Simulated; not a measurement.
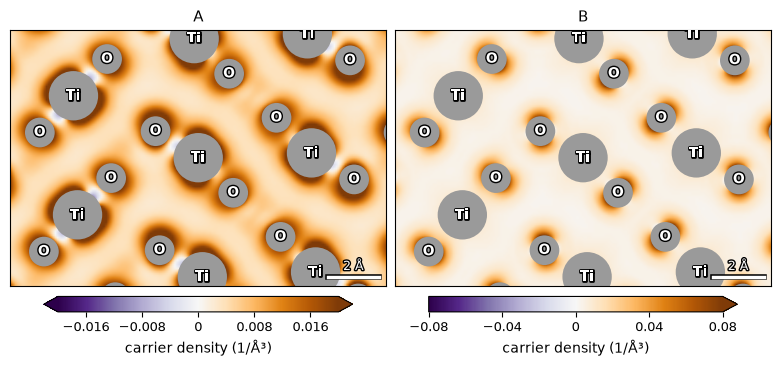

TiO2, doped once with holes and once with electrons (1 e in the calculation's cell of 9 atoms, uniform background, atoms fixed). Each panel shows the carrier's density (positive where it sits) on the (010) plane of the conventional cell; grey discs cover the cores. Cores are masked to 1.0 Å (Ti) and 0.6 Å (O). This is very heavy doping.

Space group P1; the calculation finds a residual pressure of about 4 GPa at this fixed cell. This isn't the usual form at ambient conditions. The cell comes from a database of computed structures, not from a measurement.

Theory: DFT PBE, scalar-relativistic, plane waves, PAW.

Question: Which panel shows the hole and which the electron?

Answer: A is the electron: outside the cores it is densest at the edge of the masked core of Ti; it divides as O about 65 % and Ti about 35 %. B is the hole: outside the cores it is densest at the edge of the masked core of O; it divides as O about 85 % and Ti about 15 %. Shares are sums over atomic cells sized by the Bader volumes, which fill 20 % (Ti) and 80 % (O) of the cell, so only an excess over these marks a preference; they are shares of the net change, screening included, and the band-edge orbitals themselves can be more concentrated.

Run times: 76 s (electron) and 81 s (hole), on 2 threads of Intel(R) Xeon(R) 6975P-C (Granite Rapids), on a shared host.
